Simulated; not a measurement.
A series of calculations on Ga2Cu

## 1. Relaxation

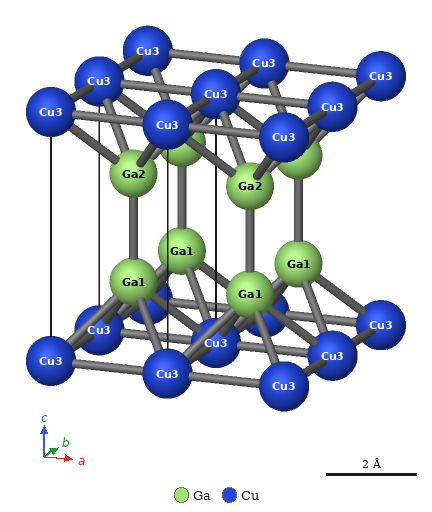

Starting structure of a crystal of Ga₂Cu (set up in P4/mmm). The picture is a ball-and-stick view of the cell of the calculation, repeated 2 × 2 × 1 with one cell outlined, seen slightly off an axis.

Case: relaxed at 3 GPa.

Theory: DFT PBE, scalar-relativistic, plane waves, PAW.

Input file:
```yaml
crystal:
  lattice:
    - [2.8330167407, 0.0, 0.0]
    - [0.0, 2.8330167407, 0.0]
    - [0.0, 0.0, 5.7904086952]
  atoms:
    - { symbol: Ga, position: [0.5, 0.5, 0.2831033285] }
    - { symbol: Ga, position: [0.5, 0.5, 0.7168966715] }
    - { symbol: Cu, position: [0.0, 0.0, 0.0] }
basis:
  ecutwfc: 420
kpoints:
  mp_grid: { grid: [14, 14, 8] }
hamiltonian:
  xc: pbe
scf:
  occupations: { method: gaussian, width: 0.1 }
output:
  forces: true
  stress: true
  eigenvalues: true
relax:
  adjacent_minimum: "off"
  f_tol: 0.008
  max_steps: 50
  cell: { stress_tol: 0.08, p_target: 3.0 }
```

Predict the outcome.

The energy rises by 1.8 meV per atom in 2 accepted moves (3 points after the start). With the target pressure of 3 GPa, the enthalpy E + pV changes by −0.4 meV per atom. The largest force component goes from 0.062 to 0.0013 eV/Å. The pressure goes from 2.45 to 3.02 GPa. At 1 point the geometry stayed and the basis and grid were re-selected for the new cell (energy shift of 0.1 meV per atom at most each time). The largest moves relative to the cell, 0.008 Å, are those of Ga1 and Ga2. Ga1 goes along +c. Cu stays in place. The volume changes by −0.8 %, with a = b 2.833 → 2.821 Å (−0.4 %), c 5.790 → 5.797 Å (+0.1 %). Some distances before and after: Ga1–Ga2 2.512 → 2.499 Å, Cu3–Cu3 2.833 → 2.821 Å. The space group stays P4/mmm (No. 123). The run took about 100 core-seconds on a shared host.

## 2. Relaxation

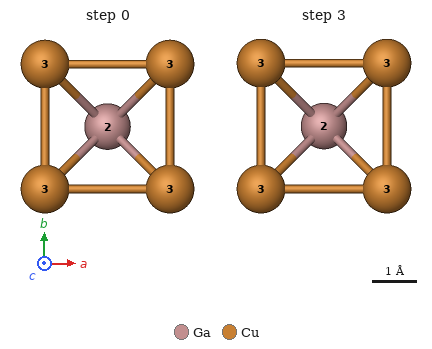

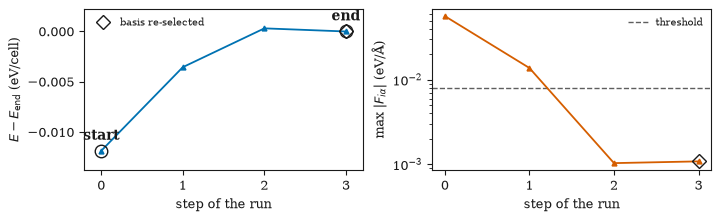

First and last geometry of a relaxation of solid Ga2Cu (set up in P4/mmm), with the history of the run. The picture is a ball-and-stick view of the cell of the calculation, seen along the c axis.

Case: relaxed at -3 GPa.

The calculation used DFT PBE, scalar-relativistic, plane waves, PAW. Settings: plane-wave cutoff 420 eV; k-point mesh 14 × 14 × 8; occupations gaussian; smearing width 0.1 eV; target pressure -3 GPa; no spin polarisation; cell and atoms relaxed; force threshold 0.008 eV/Å; at most 50 steps.

### What do the curves and the structures tell?

It converged. The largest moves relative to the cell, 0.011 Å, are those of Ga atoms. Cu stays in place. Cell: a = b 2.887 → 2.909 Å (+0.8 %), c 5.901 → 5.903 Å (0.0 %). Volume +1.6 %. Among the contacts that change: Ga–Ga 2.560 → 2.582 Å, Cu–Cu 2.887 → 2.909 Å, Cu–Ga 2.638 → 2.644 Å. The space group stays P4/mmm (No. 123). After 2 accepted moves (3 points after the start) the energy has risen by 11.9 meV per cell of the calculation. With the target pressure of -3 GPa, the enthalpy E + pV changes by −2.9 meV per cell of the calculation. Largest force component: 0.057 eV/Å at the start, 0.0011 eV/Å at the end. Pressure: −2.11 GPa at the start and −2.98 GPa at the end. At 1 point the geometry stayed and the basis and grid were re-selected for the new cell (energy shift of 0.3 meV per cell of the calculation at most each time).

| step | E − E(0), meV/atom | largest force component, eV/Å | pressure, GPa | volume, Å³/atom | note |
| --- | --- | --- | --- | --- | --- |
| 0 | 0.00 | 0.0566 | -2.11 | 16.393 |  |
| 1 | 2.77 | 0.0138 | -2.75 | 16.585 |  |
| 2 | 4.06 | 0.0010 | -2.98 | 16.656 |  |
| 3 | 3.95 | 0.0011 | -2.98 | 16.656 | same geometry, new basis |

## 3. A change

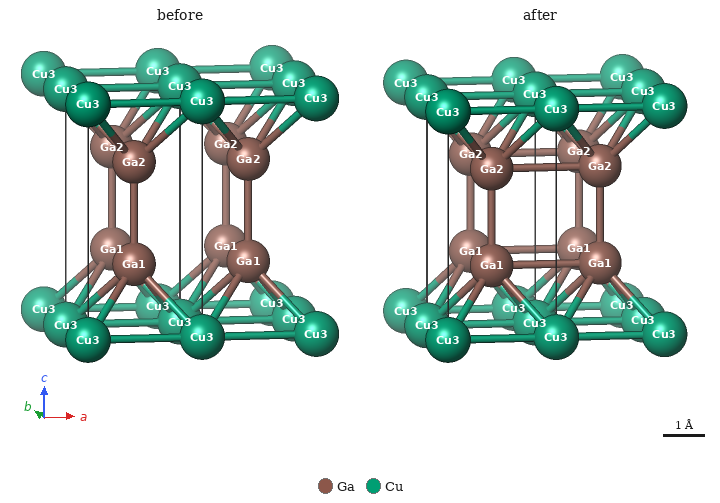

Left: solid Ga₂Cu (set up in P4/mmm). Right: the same structure after one change, at the same scale. Style: ball-and-stick. Shown: the cell of the calculation, repeated 2 × 2 × 1 with one cell outlined, slightly off an axis.

Theory: DFT PBE, scalar-relativistic, plane waves, PAW. Set-up: plane-wave cutoff 420 eV; occupations gaussian; smearing width 0.1 eV; no spin polarisation. The k-mesh is chosen for each cell (14×14×8, 16×16×8).

The crystal is put under a hydrostatic pressure of 15 GPa. Cell and atoms are relaxed at that pressure.

### And its effect?

It costs 82.1 meV per atom. (The two runs use different k-meshes.) Pressure: 0.0 GPa before, 15.0 GPa after. The volume changes by −12.8 %, with a = b 2.860 → 2.712 Å (−5.2 %), c 5.845 → 5.667 Å (−3.0 %). The largest moves relative to the cell, 0.028 Å, are those of Ga1 and Ga2. Ga1 goes along +c. Cu stays in place. Some distances before and after: Ga–Ga 2.860 → 2.712 Å, Cu–Cu 2.860 → 2.712 Å, Ga–Ga 2.536 → 2.403 Å, Cu–Ga 2.613 → 2.518 Å. The space group stays P4/mmm (No. 123).

## 4. Series

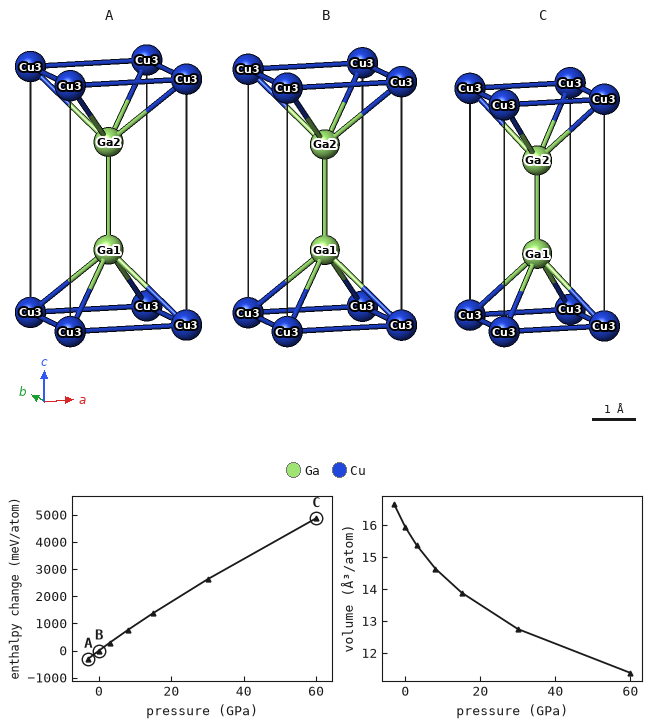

Members of a series of calculations on crystalline Ga$_{2}$Cu (set up in P4/mmm), marked on the first curve. The picture is a ball-and-stick view of the cell of the calculation, seen slightly off an axis.

These are results of DFT PBE, scalar-relativistic, plane waves, PAW, not measurements. Settings: plane-wave cutoff 420 eV; occupations gaussian; smearing width 0.1 eV; no spin polarisation. The k-mesh is chosen for each cell (14×14×8, 16×16×8).

Describe the series.

Answer. The structure is relaxed at several pressures. A (pressure −3.0 GPa): enthalpy change −305 meV/atom, volume 16.66 Å³ per atom. B (pressure 0.0 GPa): enthalpy change 0.0 meV/atom, volume 15.94 Å³ per atom. C (pressure 60.0 GPa): enthalpy change 4873 meV/atom, volume 11.38 Å³ per atom. The rest compares A with C. The volume changes by −31.7 %, with a = b 2.909 → 2.504 Å (−13.9 %), c 5.903 → 5.443 Å (−7.8 %). Near-neighbour distances before and after: Ga–Ga 2.909 → 2.504 Å, Cu–Cu 2.909 → 2.504 Å, Ga–Ga 2.582 → 2.242 Å.
